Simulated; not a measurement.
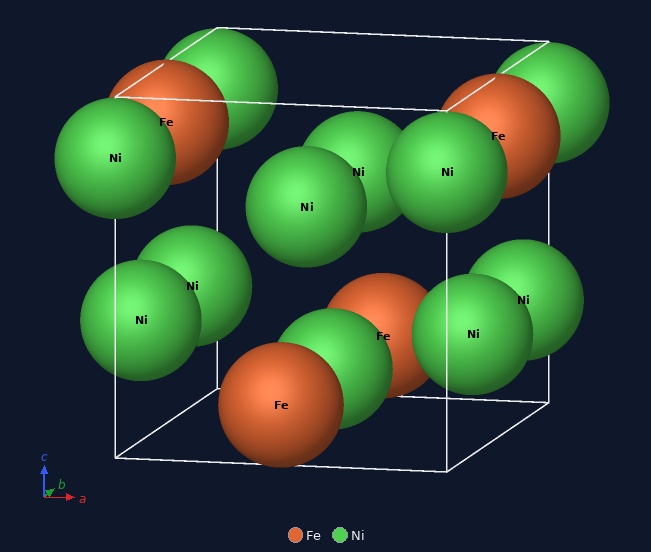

An orthographic spheres-only view of the structure, slightly off an axis. Thin lines show the conventional unit cell, with boundary atoms drawn in all their periodic places. Cell: a = 4.06 Å, b = 5.02 Å, c = 4.35 Å, α = 90.00°, β = 90.00°, γ = 90.00°.

It goes back to a structure listed in the Materials Project. Earlier steps of the study, as a rule a relaxation of our own, may have changed the cell and positions, so they can lie some per cent off the listed ones. It went into a calculation with the program.

Q: Characterise what is shown.

A: Its composition is FeNi3. The atoms follow space group Pmmn (No. 59); the Bravais lattice is primitive orthorhombic. In the cell are 2 Fe, 6 Ni, which makes 2 formula units. Each Fe has twelve Ni in an anticuboctahedral arrangement at about 2.5 Å. Around each Ni lie eight Ni and four Fe in an anticuboctahedral arrangement (about 2.5 Å to Ni, 2.5 Å to Fe).

Theory: DFT PBE, scalar-relativistic, plane waves, PAW. Numerical settings: a kinetic-energy cutoff of 420 eV, k-points on a 10×8×10 grid, Gaussian smearing of 0.1 eV, collinear spins.

Q: Which atoms carry magnetic moments in this run, and how do they order?

A: The state reached is ferromagnetic. Sizes: Fe 2.8 μB and Ni 0.7 μB; net moment 9.3 μB in the run's cell of 8 atoms.

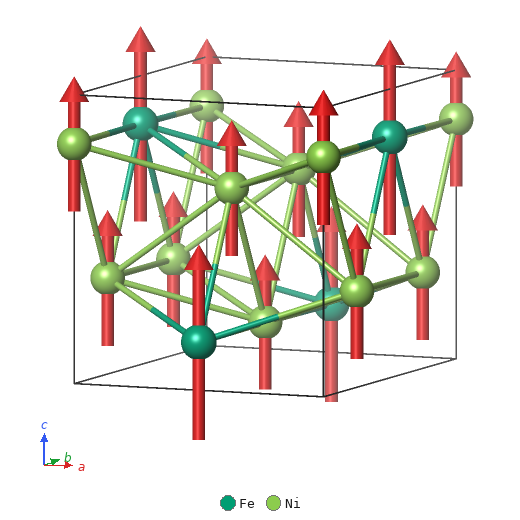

Site moments above 0.25 μB as arrows, small induced ones on non-metal atoms left out (red along the largest or up, blue against, purple across). The run's cell of 8 atoms is drawn.

Q: Is it conducting or gapped at this level?

A: No gap: in this calculation bands cross the Fermi level.

Q: What charge does Bader's analysis assign to each element?

A: Fe +0.40 e; Ni -0.13 e.

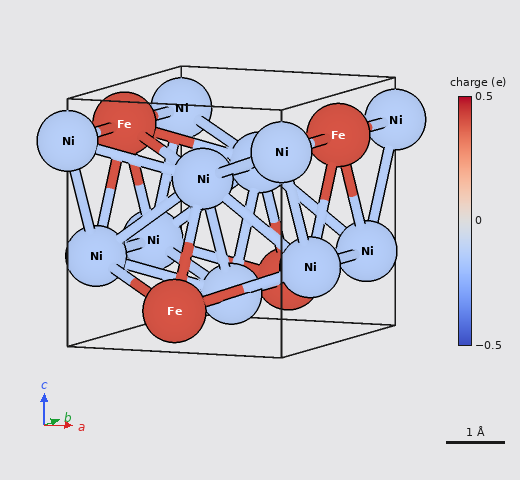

The atoms coloured by those charges. The run's cell of 8 atoms is drawn.

Q: Is the structure relaxed at this level of theory?

A: Yes. All forces vanish to within 0.01 eV/Å. The pressure is 0.0 GPa, close to zero.

Run time: a run of the calculation behind this (8 atoms in its input, 2 SCF iterations) needed 2.4 min (wall time) on 4 threads of Intel Xeon Platinum 8259CL (Skylake/Cascade Lake), with a peak memory of 2.1 GiB. The command was `dft run input.yaml --threads 4 --pin off --max-ram 8192MiB --backend cpu --events-out ev --progress --plain --runs-dir out`. The host was shared with other jobs. The program was a development build.
